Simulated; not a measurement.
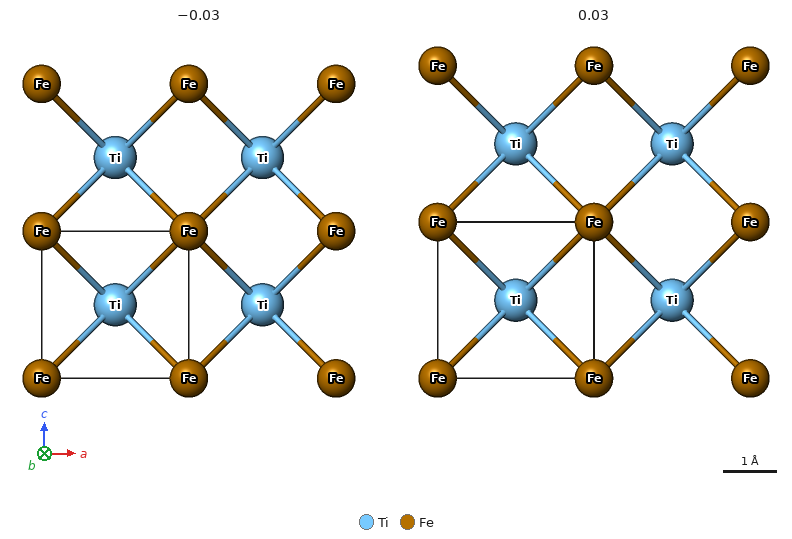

Solid TiFe (set up in Pm-3m), under equal strain along all axes (cell held, atoms fixed by symmetry), with energies (extrapolated to zero smearing) counted from the relaxed crystal, which is the row at zero. The picture shows the first and the last member. A ball-and-stick model of the cell of the calculation, repeated 2 × 1 × 2 with one cell outlined, seen along the b axis.

Computed with an electronic-structure code: DFT PBEsol, scalar-relativistic, plane waves, PAW. (plane-wave cutoff 420 eV; k-point mesh 18 × 18 × 18; occupations gaussian; smearing width 0.1 eV; no spin polarisation)

```json
{"strain": "−0.03", "energy (meV/atom)": "72.22", "a (Å)": "2.829"}
{"strain": "−0.02", "energy (meV/atom)": "31.10", "a (Å)": "2.858"}
{"strain": "−0.01", "energy (meV/atom)": "7.54", "a (Å)": "2.887"}
{"strain": "0.0", "energy (meV/atom)": "0.00", "a (Å)": "2.916"}
{"strain": "0.01", "energy (meV/atom)": "?", "a (Å)": "?"}
{"strain": "0.02", "energy (meV/atom)": "27.51", "a (Å)": "2.975"}
{"strain": "0.03", "energy (meV/atom)": "60.09", "a (Å)": "3.004"}
```

Estimate the missing row from the others, and compare with the calculation.

A parabola through three neighbouring rows (0.0, 0.02, 0.03) gives, with Lagrange weights, (0.3333)(0.00) + (1.0000)(27.51) + (−0.3333)(60.09) = 7.48 meV/atom. The calculation gives 7.08 meV/atom (a = 2.946 Å). The estimate is 0.40 meV/atom too high. From the first member to the last: Ti–Ti 2.829 → 3.004 Å, Fe–Ti 2.450 → 2.601 Å.

The whole series:

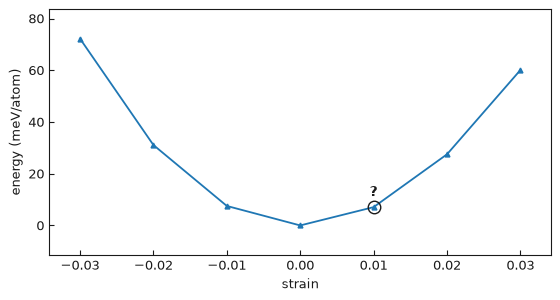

Each member starts from this one structure; whether another phase lies lower wasn't checked.

Limits of the set-up: an element that often carries a moment was run without spin polarisation.

Timing: 7 of the runs behind this (PBEsol single point; inputs of 2 atoms) took 4.9 to 6.9 s of wall time each (median 5 s), on one thread of Arm Neoverse V1. Launch command: `dft run input.yaml --threads 1 --pin off --max-ram 2560MiB --backend cpu --events-out ev --progress --plain --runs-dir out`. The hosts were shared, so the times are rough. The program was a development build.
